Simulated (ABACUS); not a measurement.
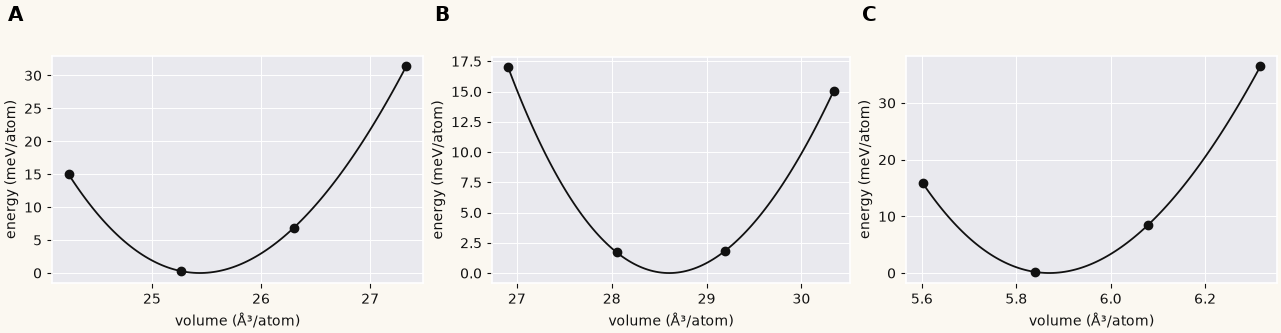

Each panel shows the energy against volume for one of these solids: BN, F-43m (No. 216); GaSb, F-43m (No. 216); ZrSe₂, P-3m1 (No. 164).

Method: DFT in plane waves or numerical atomic orbitals with pseudopotentials, no spin polarisation; energies at scaled volumes of the given cell, shape and fractions fixed, counted from the fit's minimum, third-order Birch-Murnaghan fit (ABACUS 3.10.1). Level: PBEsol.

Match the panels to the solids.

A is ZrSe₂ (energy from 0.29 meV/atom to 31.37 meV/atom, V0 25.44 Å³/atom, B0 79 GPa); B is GaSb (energy from 1.71 meV/atom to 17.01 meV/atom, V0 28.61 Å³/atom, B0 49.7 GPa); C is BN (energy from 0.18 meV/atom to 36.46 meV/atom, V0 5.87 Å³/atom, B0 385 GPa).

For ZrSe₂, limits of the calculation: shape and atomic fractions are frozen while scaling, which makes layered, chain and framework solids too stiff.

Run times: 12 of the runs behind this (PBEsol equation of state; inputs of 2 to 3 atoms) took 1.5 to 62 s of wall time each (median 20 s), on 4 MPI ranks of various AMD EPYC and Intel Xeon processors. The hosts were shared with other jobs.
